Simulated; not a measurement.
**TaN: geometry relaxation (part 1 of 3)**

- system: TaN (slab, 24 atoms in the cell)
- method: DFT PBE, scalar-relativistic, plane waves, PAW, no spin polarisation

The structure derives from an entry of the Crystallography Open Database. The input holds or restrains some coordinates. It belongs to a series of runs on one base structure; here: clean slab, lower planes held.

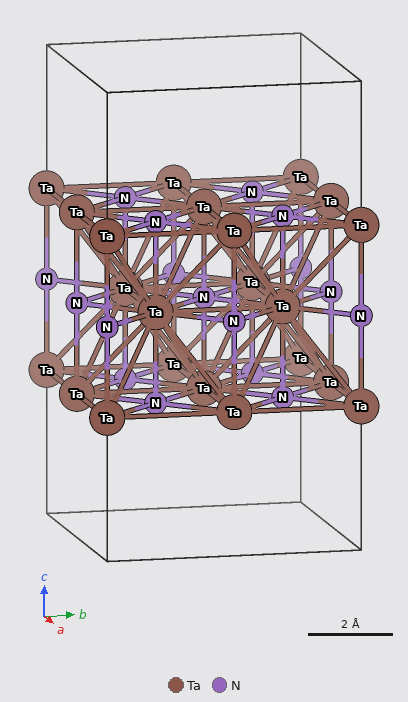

**Figure 1.** The structure as given in the input (ball-and-stick view of the cell of the calculation, with the vacuum cut short, seen slightly off an axis). An atom can appear more than once, as a periodic image.

Input file
```yaml
crystal:
  lattice:
    - [6.246962505, 0.0, 0.0]
    - [0.0, 6.246962505, 0.0]
    - [0.0, 0.0, 20.4172695491]
  atoms:
    - { symbol: Ta, position: [0.5, 0.5, 0.3918251645] }
    - { symbol: Ta, position: [0.5, 0.0, 0.3918251645] }
    - { symbol: Ta, position: [0.0, 0.5, 0.3918251645] }
    - { symbol: Ta, position: [0.0, 0.0, 0.3918251645] }
    - { symbol: "N", position: [0.25, 0.25, 0.3918251645] }
    - { symbol: "N", position: [0.25, 0.75, 0.3918251645] }
    - { symbol: "N", position: [0.75, 0.25, 0.3918251645] }
    - { symbol: "N", position: [0.75, 0.75, 0.3918251645] }
    - { symbol: Ta, position: [0.75, 0.75, 0.5] }
    - { symbol: Ta, position: [0.75, 0.25, 0.5] }
    - { symbol: Ta, position: [0.25, 0.75, 0.5] }
    - { symbol: Ta, position: [0.25, 0.25, 0.5] }
    - { symbol: "N", position: [0.5, 0.5, 0.5] }
    - { symbol: "N", position: [0.5, 0.0, 0.5] }
    - { symbol: "N", position: [0.0, 0.5, 0.5] }
    - { symbol: "N", position: [0.0, 0.0, 0.5] }
    - { symbol: Ta, position: [0.0, 0.0, 0.6081748355] }
    - { symbol: Ta, position: [0.0, 0.5, 0.6081748355] }
    - { symbol: Ta, position: [0.5, 0.0, 0.6081748355] }
    - { symbol: Ta, position: [0.5, 0.5, 0.6081748355] }
    - { symbol: "N", position: [0.75, 0.75, 0.6081748355] }
    - { symbol: "N", position: [0.75, 0.25, 0.6081748355] }
    - { symbol: "N", position: [0.25, 0.75, 0.6081748355] }
    - { symbol: "N", position: [0.25, 0.25, 0.6081748355] }
basis:
  ecutwfc: 420
kpoints:
  mp_grid: { grid: [3, 3, 1] }
hamiltonian:
  xc: pbe
scf:
  occupations: { method: gaussian, width: 0.1 }
output:
  forces: true
  eigenvalues: true
  write_density: true
  write_potential: true
  elf: true
  volumetric_format: npy
relax:
  adjacent_minimum: "off"
  f_tol: 0.03
  max_steps: 70
  constraints: [{ sites: [0, 1, 2, 3, 4, 5, 6, 7] }]
efield:
  axis: 3
  dipole_correction: true
  ramp_width: 0.04
```

Launched with:
```bash
dft run input.yaml --threads 4 --pin off --max-ram 10240MiB --backend cpu --events-out ev --progress --plain --runs-dir out
```

The program's output
```
Engine: dft, aarch64-unknown-linux-gnu
Pseudopotentials: kind: paw
Pseudopotential: Ta, paw, valence charge 13, recommended cutoff 420 eV (normal), Ta.paw
Pseudopotential: N, paw, valence charge 5, recommended cutoff 420 eV (normal), N.paw
Functional definition: PBE
  parameter kappa = 0.804
  parameter beta = 0.06672455060314922
  exchange = pbe_x(kappa = kappa, mu = beta*pi^2/3)
  correlation = pbe_c(beta = beta)
Crystal: 24 atoms, lattice volume = 796.775 Å³
Basis set: ecut = 420 eV, 15585 PW (Γ), exchange–correlation on 90×90×288 points (8 copies of the dense FFT grid, shifted against one another)
Bands: 132, of which v1, the nominal top of the filled ones, is band 108 counted from 1 (107 counted from 0)
Symmetry: 32 space group operations
k-points: 3 of 9
Non-local potential: Ta, projectors of the file, l = 0: 3, l = 1: 2, l = 2: 2, l = 3: 1
Non-local potential: N, projectors of the file, l = 0: 2, l = 1: 2, l = 2: 1
PAW form: soft (Blöchl's): semilocal exchange-correlation on the pseudo side does not see the compensation charge
PAW one-centre angular grid: Ta, 590 points (default); XC on 64 Gauss nodes
PAW one-centre angular grid: N, 110 points (default); XC on 64 Gauss nodes
Initial density: superposition of atomic densities (neutral atoms: chi_scale 0, normalization atom), corrected by the library's trained network
Initial wavefunctions: pseudopotential atomic-orbital guess
Functional: x = pbe(κ = 0.804, μ = 0.2195149727645171), c = pbe(β = 0.06672455060314922)
SCF iter   1: F=—  HF=-123807.109814 eV  |F-HF|=—  |Δ(HF+E_count)|=         —  Δρ=5.97e-3  dr2=1.43e0  ethr=1.77e-3  p=-0.000 e·Å  D=-4.54e-14 V/Å  ΔV_dip=0.00 eV  dr2_dipole=1.21e-7  V_vac-E_F(+/−)=3.49/3.49 eV  ⟨swp⟩=10.0  Hψ=2035  notcnv=0
efield: sawtooth ramp at fractional position 0.9800 (placed from the atoms, in the widest stretch of the axis that holds none; the zero of the levels goes with the place), width 0.0400; the density the first Hamiltonian is built on has a dipole p = -0.000 e·Å; the dipole correction subtracts the counter field D = -4.54e-14 V/Å, which shifts the + side's vacuum level by +0.00 eV against the − side's; the planar-averaged density in the ramp window peaks in size at 2.2e-5 e/Å³
preconditioner: auto → LDOS  [metal: Δε(μ)=0.044 eV  Ē_g=8.582 eV  σ=0.100 eV  W_gap=0.23  n_scr=130 (ndim 8)  ℏωp=14.4 eV  f_vac=0.586  D(μ)=21.78/eV (n_scr^D=138)  β→1.0]
SCF iter   2: F=—  HF=-123806.988329 eV  |F-HF|=—  |Δ(HF+E_count)|=   1.21e-1  Δρ=2.57e-3  dr2=1.57e-1  ethr=6.64e-4  p=0.000 e·Å  D=5.97e-6 V/Å  ΔV_dip=-0.00 eV  dr2_dipole=3.86e-8  V_vac-E_F(+/−)=3.59/3.59 eV  ⟨swp⟩=2.3  Hψ=580  notcnv=0  defer=16
SCF iter   3: F=—  HF=-123806.977061 eV  |F-HF|=—  |Δ(HF+E_count)|=   1.13e-2  Δρ=1.06e-3  dr2=2.67e-2  ethr=7.25e-5  p=0.000 e·Å  D=1.35e-6 V/Å  ΔV_dip=-0.00 eV  dr2_dipole=2.16e-9  V_vac-E_F(+/−)=3.60/3.60 eV  ⟨swp⟩=2.0  Hψ=492  notcnv=0  defer=16
SCF iter   4: F=—  HF=-123806.974236 eV  |F-HF|=—  |Δ(HF+E_count)|=   2.83e-3  Δρ=2.14e-4  dr2=5.75e-4  ethr=1.24e-5  p=0.000 e·Å  D=9.49e-7 V/Å  ΔV_dip=-0.00 eV  dr2_dipole=4.75e-12  V_vac-E_F(+/−)=3.62/3.62 eV  ⟨swp⟩=2.0  Hψ=494  notcnv=0  defer=16
SCF iter   5: F=—  HF=-123806.974278 eV  |F-HF|=—  |Δ(HF+E_count)|=   4.21e-5  Δρ=8.64e-5  dr2=6.26e-5  ethr=2.66e-7  p=0.000 e·Å  D=3.73e-7 V/Å  ΔV_dip=-0.00 eV  dr2_dipole=3.40e-10  V_vac-E_F(+/−)=3.62/3.62 eV  ⟨swp⟩=3.0  Hψ=850  notcnv=0  defer=25
SCF iter   6: F=-123806.974287 eV  HF=-123806.974289 eV  |F-HF|=1.90e-6  |Δ(HF+E_count)|=   1.10e-5  Δρ=2.10e-5  dr2=8.52e-6  ethr=1.04e-8  p=0.000 e·Å  D=2.41e-7 V/Å  ΔV_dip=-0.00 eV  dr2_dipole=4.21e-11  V_vac-E_F(+/−)=3.62/3.62 eV  ⟨swp⟩=26.7  Hψ=4986  notcnv=0
SCF 1 converged in 6 iterations: F = -123806.974287 eV  dr2 = 8.52e-6
  greatest PAW one-centre occupation: 0.999 electrons in one spin orbital (limit 2), on the Ta atom at site 11 (counted from 0), in its partial waves of l = 0
relax step   1: F+E_penalty+E_count = -123806.97428706 eV  Δ(F+E_penalty+E_count) = +0.000e0 eV  max|allowed force component| = 1.637e0 eV/Å  Δτ_max = 0.0000 Å  (6 SCF iters, dr2 threshold 2.25e-5 eV, accepted)
Initial density: handed on by an earlier stage of this run
Initial wavefunctions: those handed on with the density
iter 1 solved again at ethr=6.11e-4 eV; its pass at ethr=3.10e-3 eV (dr2=1.32e0 eV) is discarded
SCF iter   1: F=—  HF=-123808.087392 eV  |F-HF|=—  |Δ(HF+E_count)|=         —  Δρ=8.01e-3  dr2=1.34e0  ethr=6.11e-4  p=-0.000 e·Å  D=-1.81e-6 V/Å  ΔV_dip=0.00 eV  dr2_dipole=1.65e-1  V_vac-E_F(+/−)=3.64/3.64 eV  ⟨swp⟩=2.0  Hψ=1442  notcnv=0  defer=31
efield: sawtooth ramp at fractional position 0.9800 (handed on by an earlier solve), width 0.0400; the density the first Hamiltonian is built on has a dipole p = -0.000 e·Å; the dipole correction subtracts the counter field D = -1.81e-6 V/Å, which shifts the + side's vacuum level by +0.00 eV against the − side's; the planar-averaged density in the ramp window peaks in size at 3.6e-6 e/Å³
preconditioner: auto → LDOS  [metal: Δε(μ)=0.093 eV  Ē_g=8.714 eV  σ=0.100 eV  W_gap=0.47  n_scr=130 (ndim 8)  ℏωp=14.4 eV  f_vac=0.585  D(μ)=25.86/eV (n_scr^D=202)  β→1.0]
SCF iter   2: F=—  HF=-123807.977796 eV  |F-HF|=—  |Δ(HF+E_count)|=   1.10e-1  Δρ=3.87e-3  dr2=2.90e-1  ethr=6.11e-4  p=0.058 e·Å  D=1.31e-2 V/Å  ΔV_dip=-0.27 eV  dr2_dipole=3.77e-2  V_vac-E_F(+/−)=3.44/3.70 eV  ⟨swp⟩=2.0  Hψ=560  notcnv=0  defer=31
SCF iter   3: F=—  HF=-123807.960205 eV  |F-HF|=—  |Δ(HF+E_count)|=   1.76e-2  Δρ=2.01e-3  dr2=7.48e-2  ethr=1.34e-4  p=0.076 e·Å  D=1.73e-2 V/Å  ΔV_dip=-0.35 eV  dr2_dipole=8.63e-3  V_vac-E_F(+/−)=3.35/3.71 eV  ⟨swp⟩=2.3  Hψ=546  notcnv=0  defer=31
SCF iter   4: F=—  HF=-123807.951681 eV  |F-HF|=—  |Δ(HF+E_count)|=   8.52e-3  Δρ=4.47e-4  dr2=5.91e-3  ethr=3.46e-5  p=0.094 e·Å  D=2.13e-2 V/Å  ΔV_dip=-0.43 eV  dr2_dipole=5.97e-4  V_vac-E_F(+/−)=3.30/3.73 eV  ⟨swp⟩=2.0  Hψ=586  notcnv=0  defer=32
SCF iter   5: F=—  HF=-123807.951309 eV  |F-HF|=—  |Δ(HF+E_count)|=   3.71e-4  Δρ=1.75e-4  dr2=4.05e-4  ethr=2.73e-6  p=0.100 e·Å  D=2.26e-2 V/Å  ΔV_dip=-0.46 eV  dr2_dipole=1.65e-5  V_vac-E_F(+/−)=3.28/3.74 eV  ⟨swp⟩=2.0  Hψ=539  notcnv=0  defer=32
SCF iter   6: F=-123807.951268 eV  HF=-123807.951314 eV  |F-HF|=4.62e-5  |Δ(HF+E_count)|=   4.57e-6  Δρ=5.57e-5  dr2=6.04e-5  ethr=4.63e-8  p=0.101 e·Å  D=2.30e-2 V/Å  ΔV_dip=-0.47 eV  dr2_dipole=1.38e-5  V_vac-E_F(+/−)=3.28/3.75 eV  ⟨swp⟩=28.7  Hψ=5133  notcnv=0
SCF 2 converged in 6 iterations: F = -123807.951268 eV  dr2 = 6.04e-5
relax step   2: F+E_penalty+E_count = -123807.95126780 eV  Δ(F+E_penalty+E_count) = -9.770e-1 eV  max|allowed force component| = 5.020e-1 eV/Å  Δτ_max = 0.1424 Å  (6 SCF iters, dr2 threshold 1.00e-4 eV, accepted)
SCF iter   1: F=—  HF=-123808.066124 eV  |F-HF|=—  |Δ(HF+E_count)|=         —  Δρ=3.80e-3  dr2=3.48e-1  ethr=1.29e-3  p=0.101 e·Å  D=2.30e-2 V/Å  ΔV_dip=-0.47 eV  dr2_dipole=1.06e-1  V_vac-E_F(+/−)=3.32/3.79 eV  ⟨swp⟩=5.0  Hψ=759  notcnv=1  defer=35
efield: sawtooth ramp at fractional position 0.9800 (handed on by an earlier solve), width 0.0400; the density the first Hamiltonian is built on has a dipole p = 0.101 e·Å; the dipole correction subtracts the counter field D = 2.30e-2 V/Å, which shifts the + side's vacuum level by -0.47 eV against the − side's; the planar-averaged density in the ramp window peaks in size at 3.0e-6 e/Å³
preconditioner: auto → LDOS  [metal: Δε(μ)=0.049 eV  Ē_g=8.661 eV  σ=0.100 eV  W_gap=0.27  n_scr=130 (ndim 8)  ℏωp=14.4 eV  f_vac=0.586  D(μ)=24.90/eV (n_scr^D=202)  β→1.0]
SCF iter   2: F=—  HF=-123808.032592 eV  |F-HF|=—  |Δ(HF+E_count)|=   3.35e-2  Δρ=2.21e-3  dr2=7.87e-2  ethr=1.61e-4  p=0.096 e·Å  D=2.17e-2 V/Å  ΔV_dip=-0.44 eV  dr2_dipole=1.32e-2  V_vac-E_F(+/−)=3.38/3.82 eV  ⟨swp⟩=2.0  Hψ=642  notcnv=0  defer=36
SCF iter   3: F=—  HF=-123808.027101 eV  |F-HF|=—  |Δ(HF+E_count)|=   5.49e-3  Δρ=8.67e-4  dr2=1.98e-2  ethr=3.64e-5  p=0.101 e·Å  D=2.30e-2 V/Å  ΔV_dip=-0.47 eV  dr2_dipole=6.33e-3  V_vac-E_F(+/−)=3.36/3.83 eV  ⟨swp⟩=2.7  Hψ=596  notcnv=0  defer=36
SCF iter   4: F=—  HF=-123808.025131 eV  |F-HF|=—  |Δ(HF+E_count)|=   1.97e-3  Δρ=1.73e-4  dr2=3.91e-4  ethr=9.16e-6  p=0.101 e·Å  D=2.30e-2 V/Å  ΔV_dip=-0.47 eV  dr2_dipole=1.92e-5  V_vac-E_F(+/−)=3.37/3.84 eV  ⟨swp⟩=2.3  Hψ=541  notcnv=0  defer=36
SCF iter   5: F=—  HF=-123808.025169 eV  |F-HF|=—  |Δ(HF+E_count)|=   3.80e-5  Δρ=5.08e-5  dr2=5.38e-5  ethr=1.81e-7  p=0.103 e·Å  D=2.34e-2 V/Å  ΔV_dip=-0.48 eV  dr2_dipole=6.02e-6  V_vac-E_F(+/−)=3.37/3.85 eV  ⟨swp⟩=2.7  Hψ=577  notcnv=0  defer=36
SCF iter   6: F=—  HF=-123808.025178 eV  |F-HF|=—  |Δ(HF+E_count)|=   9.41e-6  Δρ=2.28e-5  dr2=1.71e-5  ethr=7.29e-9  p=0.104 e·Å  D=2.36e-2 V/Å  ΔV_dip=-0.48 eV  dr2_dipole=1.36e-6  V_vac-E_F(+/−)=3.37/3.85 eV  ⟨swp⟩=29.3  Hψ=4626  notcnv=0
SCF iter   7: F=-123808.025178 eV  HF=-123808.025180 eV  |F-HF|=1.83e-6  |Δ(HF+E_count)|=   1.31e-6  Δρ=8.01e-6  dr2=2.16e-6  ethr=7.29e-9  p=0.104 e·Å  D=2.37e-2 V/Å  ΔV_dip=-0.48 eV  dr2_dipole=3.85e-7  V_vac-E_F(+/−)=3.37/3.85 eV  ⟨swp⟩=16.3  Hψ=3970  notcnv=0
SCF 3 converged in 7 iterations: F = -123808.025178 eV  dr2 = 2.16e-6
relax step   3: F+E_penalty+E_count = -123808.02517789 eV  Δ(F+E_penalty+E_count) = -7.391e-2 eV  max|allowed force component| = 1.485e-1 eV/Å  Δτ_max = 0.0785 Å  (7 SCF iters, dr2 threshold 1.57e-5 eV, accepted)
SCF iter   1: F=—  HF=-123808.032261 eV  |F-HF|=—  |Δ(HF+E_count)|=         —  Δρ=1.26e-3  dr2=5.98e-2  ethr=1.82e-4  p=0.104 e·Å  D=2.37e-2 V/Å  ΔV_dip=-0.48 eV  dr2_dipole=1.56e-2  V_vac-E_F(+/−)=3.37/3.85 eV  ⟨swp⟩=2.0  Hψ=654  notcnv=0  defer=31
efield: sawtooth ramp at fractional position 0.9800 (handed on by an earlier solve), width 0.0400; the density the first Hamiltonian is built on has a dipole p = 0.104 e·Å; the dipole correction subtracts the counter field D = 2.37e-2 V/Å, which shifts the + side's vacuum level by -0.48 eV against the − side's; the planar-averaged density in the ramp window peaks in size at 2.5e-6 e/Å³
preconditioner: auto → LDOS  [metal: Δε(μ)=0.025 eV  Ē_g=8.685 eV  σ=0.100 eV  W_gap=0.14  n_scr=130 (ndim 8)  ℏωp=14.4 eV  f_vac=0.587  D(μ)=25.90/eV (n_scr^D=202)  β→1.0]
SCF iter   2: F=—  HF=-123808.028701 eV  |F-HF|=—  |Δ(HF+E_count)|=   3.56e-3  Δρ=6.40e-4  dr2=1.15e-2  ethr=2.77e-5  p=0.103 e·Å  D=2.35e-2 V/Å  ΔV_dip=-0.48 eV  dr2_dipole=3.27e-3  V_vac-E_F(+/−)=3.37/3.85 eV  ⟨swp⟩=2.0  Hψ=600  notcnv=0  defer=34
SCF iter   3: F=—  HF=-123808.028080 eV  |F-HF|=—  |Δ(HF+E_count)|=   6.22e-4  Δρ=3.62e-4  dr2=4.19e-3  ethr=5.32e-6  p=0.103 e·Å  D=2.33e-2 V/Å  ΔV_dip=-0.48 eV  dr2_dipole=3.91e-4  V_vac-E_F(+/−)=3.38/3.85 eV  ⟨swp⟩=2.3  Hψ=638  notcnv=0  defer=34
SCF iter   4: F=—  HF=-123808.027569 eV  |F-HF|=—  |Δ(HF+E_count)|=   5.11e-4  Δρ=9.47e-5  dr2=2.71e-4  ethr=1.94e-6  p=0.101 e·Å  D=2.29e-2 V/Å  ΔV_dip=-0.47 eV  dr2_dipole=8.47e-5  V_vac-E_F(+/−)=3.38/3.85 eV  ⟨swp⟩=3.0  Hψ=640  notcnv=0  defer=34
SCF iter   5: F=—  HF=-123808.027523 eV  |F-HF|=—  |Δ(HF+E_count)|=   4.57e-5  Δρ=3.36e-5  dr2=2.82e-5  ethr=1.26e-7  p=0.100 e·Å  D=2.28e-2 V/Å  ΔV_dip=-0.46 eV  dr2_dipole=4.88e-6  V_vac-E_F(+/−)=3.38/3.85 eV  ⟨swp⟩=3.0  Hψ=667  notcnv=0  defer=34
SCF iter   6: F=-123808.027529 eV  HF=-123808.027529 eV  |F-HF|=3.94e-7  |Δ(HF+E_count)|=   6.05e-6  Δρ=9.31e-6  dr2=1.22e-6  ethr=8.94e-10  p=0.100 e·Å  D=2.26e-2 V/Å  ΔV_dip=-0.46 eV  dr2_dipole=1.73e-9  V_vac-E_F(+/−)=3.38/3.85 eV  ⟨swp⟩=22.3  Hψ=4495  notcnv=0
SCF 4 converged in 6 iterations: F = -123808.027529 eV  dr2 = 1.22e-6
relax step   4: F+E_penalty+E_count = -123808.02752944 eV  Δ(F+E_penalty+E_count) = -2.352e-3 eV  max|allowed force component| = 7.637e-2 eV/Å  Δτ_max = 0.0171 Å  (6 SCF iters, dr2 threshold 1.93e-6 eV, accepted)
```

A run of the PBE relaxation behind this (24 atoms in its input) took 57 s of wall time on 4 threads of Arm Neoverse V2, with a peak memory of 1.6 GiB. The host was shared, and the program was a development build.
